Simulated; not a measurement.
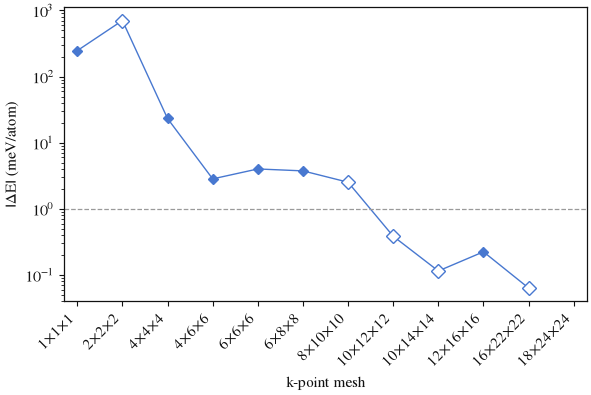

Scan of the k-point mesh.
- system: TiSi (Amm2, 2 atoms in the cell)
- method: DFT PBE, scalar-relativistic, plane waves, PAW; cutoff 420 eV, Gaussian smearing of 0.1 eV
ΔE is the free energy less its value at the densest setting, 18×24×24.
Dashed lines or grey bands mark the tolerance: 1 meV/atom.
On logarithmic panels, open markers lie below the reference value and filled ones above.

> From which setting is the free energy converged to 1 meV/atom?

The free energy is within 1 meV/atom of the densest setting's value from 10×12×12 on. It is off by 250 meV/atom at 1×1×1, 700 meV/atom at 2×2×2, 2.8 meV/atom at 4×6×6 and 2.5 meV/atom at 8×10×10. The system is metallic at this level.

Time and hardware: 12 timed runs behind this (PBE single point) took 0.76 to 64 s of wall time each (median 4.7 s), on one thread of Intel Xeon Platinum 8259CL (Skylake/Cascade Lake). Shared hosts; development build.
